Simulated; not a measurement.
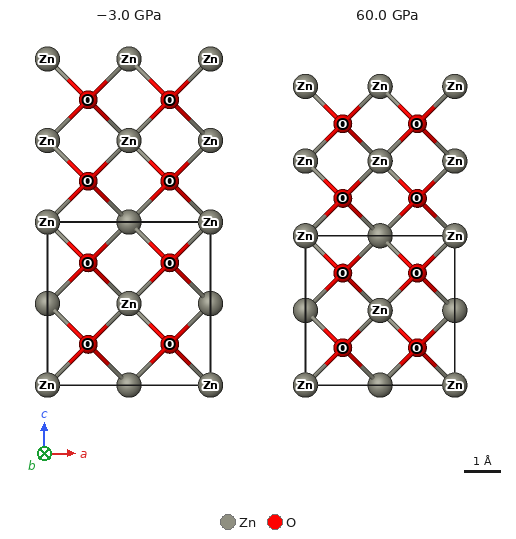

A crystal of ZnO (set up in F-43m), relaxed (cell and atoms) at several target pressures. The picture shows the first and the last member. A ball-and-stick model of the conventional cell (4 times the calculation's cell), repeated 1 × 1 × 2 with one cell outlined, seen along the b axis. Lengths and directions refer to the drawn axes.

Computed with an electronic-structure code: DFT PBEsol, scalar-relativistic, plane waves, PAW. (plane-wave cutoff 420 eV; k-point mesh 14 × 14 × 14; occupations gaussian; smearing width 0.02 eV; no spin polarisation; cell and atoms relaxed; force threshold 0.008 eV/Å)

| pressure (GPa) | volume (Å³/atom) | a (Å) | band gap (eV) |
| --- | --- | --- | --- |
| −3.0 | 12.026 | 4.582 | 0.57 |
| 0.0 | 11.767 | 4.549 | 0.60 |
| 3.0 | 11.528 | 4.518 | 0.63 |
| 8.0 | ? | ? | ? |
| 15.0 | 10.800 | 4.421 | 0.71 |
| 30.0 | 10.139 | 4.329 | 0.79 |
| 60.0 | 9.240 | 4.197 | 0.90 |

### Estimate the missing row from the others, and compare with the calculation.

Murnaghan's form V = V₀(1 + B′P/B₀)^(−1/B′), with V₀ = 11.767 Å³ from the row at zero pressure, fits the other rows with B₀ = 146 GPa and B′ = 4.08 (largest miss 0.009 Å³). At 8.0 GPa it gives 11.767 × (1 + 4.08 × 8.0/146)^(−1/4.08) = 11.199 Å³ per atom. The calculation gives 11.196 Å³/atom (a = 4.474 Å). The estimate is 0.003 Å³/atom too high. For the gap a parabola through the rows 0.0, 3.0, 15.0 gives 0.67 eV, and the calculation 0.66 eV (semilocal gaps, lower than measured ones as a rule). From the first member to the last: O–Zn 1.984 → 1.817 Å.

The whole series:

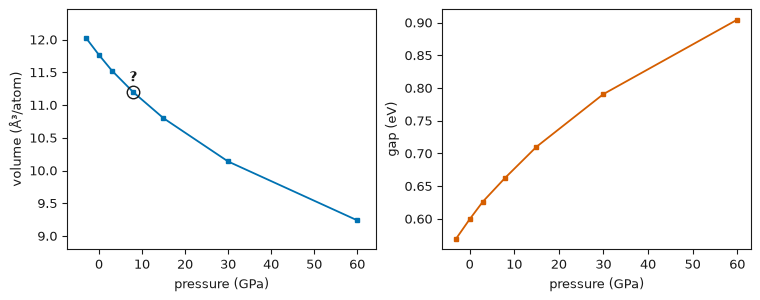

Timing: 7 of the runs behind this (inputs of 2 atoms) took 24 to 34 s of wall time each (median 26 s), on one thread (processor not recorded). For example: PBEsol cell relaxation, 26 s. Launch command: `dft run input.yaml --threads 1 --pin off --max-ram 1331MiB --backend cpu --events-out ev --progress --plain --runs-dir out`. The program was a development build.
